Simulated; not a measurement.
**Two runs on FeCo₃**

System: FeCo₃ (4 atoms in the cell, total charge −0.5).
Method of run 1: DFT PBE, scalar-relativistic, plane waves, PAW, spin-polarised.

The structure derives from a Materials Project entry. Text and figures count atoms from 1; the logs count them from 0 in places.

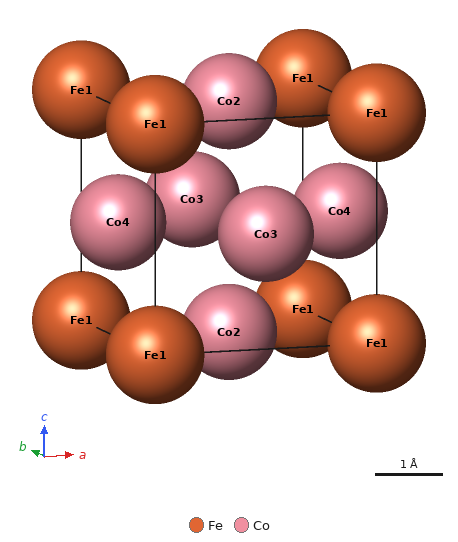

The structure as given in the input (spheres-only view of the cell of the calculation, seen slightly off an axis; atoms are numbered from 1 in the order of the input).

### Input file, run 1
```yaml
crystal:
  lattice:
    - [3.53570262, 0.0, 0.0]
    - [0.0, 3.53570262, 0.0]
    - [0.0, 0.0, 3.53570262]
  atoms:
    - { symbol: Fe, position: [0.0, 0.0, 0.0], spin: 2.63 }
    - { symbol: Co, position: [0.5, 0.5, 0.0], spin: 1.69 }
    - { symbol: Co, position: [0.5, 0.0, 0.5], spin: 1.69 }
    - { symbol: Co, position: [0.0, 0.5, 0.5], spin: 1.69 }
magnetization:
  spin_polarized: true
total_charge: -0.5
basis:
  ecutwfc: 500
  fft_grid_basis: typed
kpoints:
  mp_grid: { grid: [10, 10, 10] }
hamiltonian:
  xc: pbe
  pseudopotentials: { kind: paw }
scf:
  occupations: { method: gaussian, width: 0.05 }
output:
  forces: true
  stress: true
  eigenvalues: true
  bader: true
  write_density: true
  volumetric_format: npy
  populations: true
```

Launched with:
```bash
dft run input.yaml --threads 2 --pin off --max-ram 4096MiB --backend cpu --events-out ev --progress --plain --runs-dir out
```

Hardware: 2 threads of Arm Neoverse N1, 98 GiB of memory available, shared host.

### Output, shortened to warnings, some set-up lines, iterations and results (run 1)
```
Basis set: ecut = 500 eV, 1141 PW (Γ), exchange–correlation on 54×54×54 points (8 copies of the dense FFT grid, shifted against one another)
Symmetry: 48 space group operations
k-points: 56 of 1000
Initial density: superposition of atomic densities (chi_scale 0.1, normalization cell)
[...]
SCF iter   1: F=—  HF=-19851.767133 eV  |F-HF|=—  |Δ(HF+E_count)|=         —  Δρ=1.37e-1 (↑1.37e-1 ↓1.19e-1)  dr2=1.60e1  dr2_m=3.12e-1  M=6.208 μB ∫|m|=6.410 μB  β_m=0.30  …
SCF iter   2: F=—  HF=-19846.353607 eV  |F-HF|=—  |Δ(HF+E_count)|=    5.41e0  Δρ=6.44e-2 (↑1.26e-2 ↓6.44e-2)  dr2=1.28e0  dr2_m=4.81e-1  M=7.211 μB ∫|m|=7.506 μB  β_m=0.34  …
SCF iter   3: F=—  HF=-19847.283336 eV  |F-HF|=—  |Δ(HF+E_count)|=   9.30e-1  Δρ=2.66e-2 (↑2.66e-2 ↓2.65e-2)  dr2=7.08e-2  dr2_m=2.45e-1  M=7.211 μB ∫|m|=7.587 μB  β_m=0.54  …
SCF iter   4: F=—  HF=-19848.953607 eV  |F-HF|=—  |Δ(HF+E_count)|=    1.67e0  Δρ=2.97e-2 (↑2.97e-2 ↓1.26e-2)  dr2=2.31e-1  dr2_m=1.01e-1  M=7.160 μB ∫|m|=7.612 μB  β_m=0.77  …
SCF iter   5: F=—  HF=-19849.583424 eV  |F-HF|=—  |Δ(HF+E_count)|=   6.30e-1  Δρ=1.83e-2 (↑1.83e-2 ↓5.78e-3)  dr2=1.46e-1  dr2_m=1.84e-2  M=7.062 μB ∫|m|=7.582 μB  β_m=0.71  …
SCF iter   6: F=—  HF=-19849.574755 eV  |F-HF|=—  |Δ(HF+E_count)|=   8.67e-3  Δρ=7.79e-3 (↑7.79e-3 ↓2.91e-3)  dr2=1.82e-2  dr2_m=8.43e-3  M=7.037 μB ∫|m|=7.566 μB  β_m=0.69  …
SCF iter   7: F=—  HF=-19849.576956 eV  |F-HF|=—  |Δ(HF+E_count)|=   2.20e-3  Δρ=4.23e-3 (↑4.23e-3 ↓2.79e-3)  dr2=3.45e-3  dr2_m=4.14e-3  M=7.036 μB ∫|m|=7.576 μB  β_m=0.64  …
SCF iter   8: F=—  HF=-19849.578627 eV  |F-HF|=—  |Δ(HF+E_count)|=   1.67e-3  Δρ=2.03e-3 (↑2.03e-3 ↓1.13e-3)  dr2=1.22e-3  dr2_m=7.83e-4  M=7.032 μB ∫|m|=7.581 μB  β_m=0.82  …
SCF iter   9: F=—  HF=-19849.578673 eV  |F-HF|=—  |Δ(HF+E_count)|=   4.59e-5  Δρ=1.43e-3 (↑1.43e-3 ↓4.70e-4)  dr2=4.00e-4  dr2_m=3.17e-4  M=7.031 μB ∫|m|=7.581 μB  β_m=0.80  …
SCF iter  10: F=—  HF=-19849.578743 eV  |F-HF|=—  |Δ(HF+E_count)|=   7.04e-5  Δρ=3.44e-4 (↑1.84e-4 ↓3.44e-4)  dr2=7.34e-5  dr2_m=5.39e-6  M=7.028 μB ∫|m|=7.582 μB  β_m=0.90  …
SCF iter  11: F=—  HF=-19849.578767 eV  |F-HF|=—  |Δ(HF+E_count)|=   2.39e-5  Δρ=7.86e-5 (↑6.08e-5 ↓7.86e-5)  dr2=4.64e-6  dr2_m=1.39e-7  M=7.029 μB ∫|m|=7.583 μB  β_m=0.95  …
SCF iter  12: F=—  HF=-19849.578768 eV  |F-HF|=—  |Δ(HF+E_count)|=   1.30e-6  Δρ=1.30e-5 (↑6.55e-6 ↓1.30e-5)  dr2=8.63e-8  dr2_m=1.29e-8  M=7.029 μB ∫|m|=7.583 μB  β_m=0.98  …
SCF iter  13: F=-19849.578768 eV  HF=-19849.578768 eV  |F-HF|=1.95e-9  |Δ(HF+E_count)|=   1.99e-8  Δρ=2.21e-6 (↑1.05e-6 ↓2.21e-6)  dr2=3.47e-9  dr2_m=2.21e-10  M=7.029 μB …
SCF 1 converged in 13 iterations: F = -19849.578768 eV  dr2 = 3.47e-9
SCF converged after 13 iterations
Magnetization: 7.0291 μB (37.2646 up, 30.2354 down)
Absolute magnetization: 7.5852 μB (∫|ρ↑−ρ↓|, with the PAW one-centre terms)
Spin contamination: 0.1156 ħ² per cell (⟨S²⟩ above its minimum at these occupations)
Per-site moments (μB) at R_I (Å): [(2.544163693903217, 1.0312992107801802), (1.5742588121568495, 1.0312992107801802), (1.5742588121568502, 1.0312992107801802), (1.5742588121568508, 1.0312992107801802)]
Free energy (F): -19849.578768 eV
Harris-Foulkes:  -19849.578768 eV  (|F-HF|=1.95e-9)
Internal energy: -19849.573193 eV  (E = F + TS)
E sigma→0 (E₀):  -19849.575981 eV
Entropy (-TS):   -0.005575 eV (-1.394 meV/atom)
Fermi energy:    18.725344 eV
--- Per-component energies (eV) ---
  E_band       = -934.639139
  E_kinetic    = 1722.005566
  E_local      = -10631.963704  (includes V_loc(G=0)·N_el)
  E_nonlocal   = 1594.765819
  E_hartree    = 4468.376083
  E_xc         = -599.787603
  E_vxc        = -773.811985  (∫ρ·V_xc dr)
  E_paw        = -5921.922561  (= ΣΔE_a)
  E_vpaw       = -1782.388470  (= ΣTr[D̂ρ^β])
  E_aug_tail   = 0.000380  (compensation charges beyond the density's cutoff)
  E_ewald      = -10481.047173
  E_smearing   = -0.005575  (= −TS)
  E_closure    = 0.000000  (closes the sum)
  E_deformation_potential = -14.165810  (in the stress; not in F)
  Σ components = -19849.578768   (vs F -19849.578768, Δ=0.00e0)
--- Forces (eV/Å), atoms counted from 1 ---
  atom   1  Fe    -0.00000000     0.00000000    -0.00000000
  atom   2  Co     0.00000000    -0.00000000     0.00000000
  atom   3  Co    -0.00000000    -0.00000000     0.00000000
  atom   4  Co     0.00000000    -0.00000000     0.00000000
  max |Σ_I F_I| component: 1.39e-28 eV/Å
--- Stress (GPa, compression-positive) ---
       -9.907004       0.000000       0.000000
       -0.000000      -9.907004       0.000000
        0.000000       0.000000      -9.907004
  P = ⅓ Tr σ = -9.9070 GPa (-99.070 kbar)
--- Löwdin populations: 4 sites ---
  site symbol       q [e]    m [muB]
     0     Fe     15.8885     2.5825
     1     Co     16.8740     1.5691
     2     Co     16.8740     1.5691
     3     Co     16.8740     1.5691
  spilling = 0.014660 (of n_electrons = 67.500000)
--- Bader charges: 4 sites ---
  site symbol  charge [e]  shift [e]    m [muB]
     0     Fe      0.1090     0.0009     2.5296
     1     Co     -0.2030     0.0003     1.4998
     2     Co     -0.2030     0.0003     1.4998
     3     Co     -0.2030     0.0003     1.4998
  estimated error of the sums over rays = 3.1e-4 e
```

For run 2 the input was changed thus:
```diff
-    - [3.53570262, 0.0, 0.0]
-    - [0.0, 3.53570262, 0.0]
-    - [0.0, 0.0, 3.53570262]
+    - [3.4635251711, 0.0, 0.0]
+    - [0.0, 3.4635251711, 0.0]
+    - [0.0, 0.0, 3.4635251711]
-total_charge: -0.5
+  elf: true
```

Predict how the results change.

The total energies belong to different systems, so their difference says nothing on which is more stable or more accurate. The net moment of the cell goes from 7.03 to 7.30 μB. The pressure goes from −9.91 to 17.10 GPa. The volume per atom goes from 11.05 to 10.39 Å³. A charged cell is computed with a uniform neutralising background, so its energy and pressure depend on the cell and aren't those of a real crystal. The SCF takes 14 iterations against 13. The plane waves at Γ go from 1141 to 1021.

### Output, shortened to warnings, some set-up lines, iterations and results (run 2)
```
Basis set: ecut = 500 eV, 1021 PW (Γ), exchange–correlation on 54×54×54 points (8 copies of the dense FFT grid, shifted against one another)
Symmetry: 48 space group operations
k-points: 56 of 1000
Initial density: superposition of atomic densities (chi_scale 0.1, normalization cell)
[...]
SCF iter   1: F=—  HF=-19857.663216 eV  |F-HF|=—  |Δ(HF+E_count)|=         —  Δρ=8.93e-2 (↑8.93e-2 ↓7.33e-2)  dr2=5.73e0  dr2_m=3.17e-1  M=6.207 μB ∫|m|=6.379 μB  β_m=0.30  …
SCF iter   2: F=—  HF=-19855.800623 eV  |F-HF|=—  |Δ(HF+E_count)|=    1.86e0  Δρ=5.88e-2 (↑2.99e-2 ↓5.88e-2)  dr2=3.94e-1  dr2_m=7.05e-1  M=7.412 μB ∫|m|=7.644 μB  β_m=0.33  …
SCF iter   3: F=—  HF=-19856.749689 eV  |F-HF|=—  |Δ(HF+E_count)|=   9.49e-1  Δρ=3.64e-2 (↑3.64e-2 ↓3.53e-2)  dr2=4.51e-2  dr2_m=4.62e-1  M=7.505 μB ∫|m|=7.793 μB  β_m=0.66  …
SCF iter   4: F=—  HF=-19858.539442 eV  |F-HF|=—  |Δ(HF+E_count)|=    1.79e0  Δρ=2.71e-2 (↑2.71e-2 ↓8.55e-3)  dr2=1.97e-1  dr2_m=7.48e-2  M=7.406 μB ∫|m|=7.821 μB  β_m=0.83  …
SCF iter   5: F=—  HF=-19858.760002 eV  |F-HF|=—  |Δ(HF+E_count)|=   2.21e-1  Δρ=1.71e-2 (↑1.71e-2 ↓3.60e-3)  dr2=6.39e-2  dr2_m=3.46e-2  M=7.335 μB ∫|m|=7.799 μB  β_m=0.80  …
[... 5 lines ...]
SCF iter  11: F=—  HF=-19858.754518 eV  |F-HF|=—  |Δ(HF+E_count)|=   2.53e-5  Δρ=1.80e-4 (↑6.82e-5 ↓1.80e-4)  dr2=6.49e-6  dr2_m=4.51e-6  M=7.298 μB ∫|m|=7.788 μB  β_m=0.98  …
SCF iter  12: F=—  HF=-19858.754518 eV  |F-HF|=—  |Δ(HF+E_count)|=   7.35e-9  Δρ=4.04e-5 (↑1.25e-5 ↓4.04e-5)  dr2=7.23e-7  dr2_m=1.07e-7  M=7.300 μB ∫|m|=7.790 μB  β_m=0.99  …
SCF iter  13: F=—  HF=-19858.754518 eV  |F-HF|=—  |Δ(HF+E_count)|=   7.95e-8  Δρ=1.27e-5 (↑2.88e-6 ↓1.27e-5)  dr2=5.48e-8  dr2_m=1.40e-8  M=7.301 μB ∫|m|=7.790 μB  β_m=0.99  …
SCF iter  14: F=-19858.754518 eV  HF=-19858.754518 eV  |F-HF|=2.47e-8  |Δ(HF+E_count)|=   4.77e-9  Δρ=7.52e-6 (↑1.86e-6 ↓7.52e-6)  dr2=2.81e-8  dr2_m=4.45e-9  M=7.301 μB …
SCF 1 converged in 14 iterations: F = -19858.754518 eV  dr2 = 2.81e-8
SCF converged after 14 iterations
Magnetization: 7.3006 μB (37.1503 up, 29.8497 down)
Absolute magnetization: 7.7924 μB (∫|ρ↑−ρ↓|, with the PAW one-centre terms)
Spin contamination: 0.1119 ħ² per cell (⟨S²⟩ above its minimum at these occupations)
Per-site moments (μB) at R_I (Å): [(2.542561775972812, 1.010246380809232), (1.6548076517947512, 1.010246380809232), (1.6548076517947508, 1.010246380809232), (1.6548076517947512, 1.010246380809232)]
Free energy (F): -19858.754518 eV
Harris-Foulkes:  -19858.754518 eV  (|F-HF|=2.47e-8)
Internal energy: -19858.747743 eV  (E = F + TS)
E sigma→0 (E₀):  -19858.751131 eV
Entropy (-TS):   -0.006775 eV (-1.694 meV/atom)
Fermi energy:    19.967597 eV
--- Per-component energies (eV) ---
  E_band       = -861.781229
  E_kinetic    = 1718.762468
  E_local      = -10274.649133  (includes V_loc(G=0)·N_el)
  E_nonlocal   = 1582.596299
  E_hartree    = 4325.558926
  E_xc         = -597.538526
  E_vxc        = -770.954253  (∫ρ·V_xc dr)
  E_paw        = -5914.013279  (= ΣΔE_a)
  E_vpaw       = -1768.650277  (= ΣTr[D̂ρ^β])
  E_aug_tail   = 0.000389  (compensation charges beyond the density's cutoff)
  E_ewald      = -10699.464886
  E_smearing   = -0.006775  (= −TS)
  E_closure    = -0.000000  (closes the sum)
  Σ components = -19858.754518   (vs F -19858.754518, Δ=0.00e0)
--- Forces (eV/Å), atoms counted from 1 ---
  atom   1  Fe    -0.00000000    -0.00000000    -0.00000000
  atom   2  Co     0.00000000     0.00000000    -0.00000000
  atom   3  Co     0.00000000    -0.00000000     0.00000000
  atom   4  Co     0.00000000    -0.00000000    -0.00000000
  max |Σ_I F_I| component: 4.05e-28 eV/Å
--- Stress (GPa, compression-positive) ---
       17.099521       0.000000       0.000000
       -0.000000      17.099521       0.000000
        0.000000       0.000000      17.099521
  P = ⅓ Tr σ = 17.0995 GPa (170.995 kbar)
--- Löwdin populations: 4 sites ---
  site symbol       q [e]    m [muB]
     0     Fe     15.8072     2.5939
     1     Co     16.7696     1.6486
     2     Co     16.7696     1.6486
     3     Co     16.7696     1.6486
  spilling = 0.013195 (of n_electrons = 67.000000)
--- Bader charges: 4 sites ---
  site symbol  charge [e]  shift [e]    m [muB]
     0     Fe      0.2257     0.0003     2.5366
     1     Co     -0.0752     0.0001     1.5880
     2     Co     -0.0752     0.0001     1.5880
     3     Co     -0.0752     0.0001     1.5880
  estimated error of the sums over rays = 3.7e-4 e
```

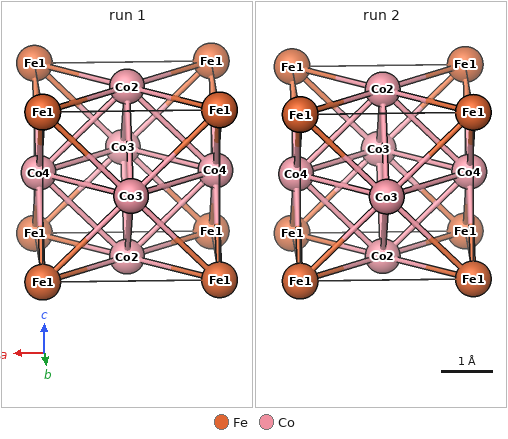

The two input geometries at one scale (ball-and-stick view of the cell of the calculation, seen at an oblique angle). No atom moves by more than 0.005 Å relative to the cell. Cell: a = b = c 3.536 → 3.464 Å (−2.0 %). Volume −6.0 %. Among the contacts that change: Fe1–Co2 2.500 → 2.449 Å, Co2–Co3 2.500 → 2.449 Å.

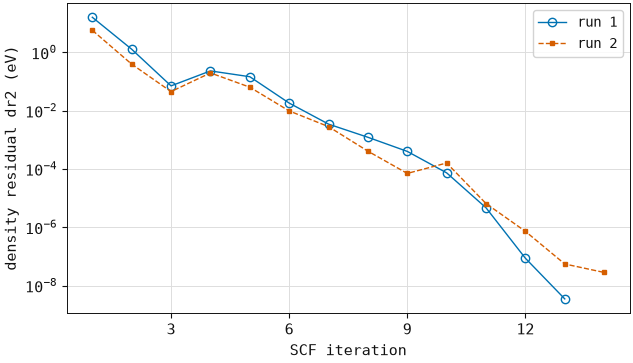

Convergence of the two runs: density residual dr2 against the SCF iteration. Run 1 takes 13 iterations in all, and run 2 takes 14.

### The two runs side by side

| quantity | run 1 | run 2 |
| --- | --- | --- |
| outcome | converged | converged |
| free energy per atom (eV) | −4962.3947 | −4964.6886 |
| energy per atom, smearing taken to zero (eV) | −4962.3940 | −4964.6878 |
| gap on the mesh (eV) | 0.00 | 0.00 |
| net moment of the cell (μB) | 7.03 | 7.30 |
| absolute moment of the cell (μB) | 7.59 | 7.79 |
| pressure (GPa) | −9.91 | 17.10 |
| volume per atom (Å³) | 11.05 | 10.39 |
| largest force (eV/Å) | 0.000 | 0.000 |
| SCF iterations | 13 | 14 |
| irreducible k-points | 56 | 56 |
| plane waves at Γ | 1141 | 1021 |
| wall time (shared host) | 48 s | 49 s |

For run 2: The cell is under a pressure of 17.1 GPa at this level, so it is not at its equilibrium volume.
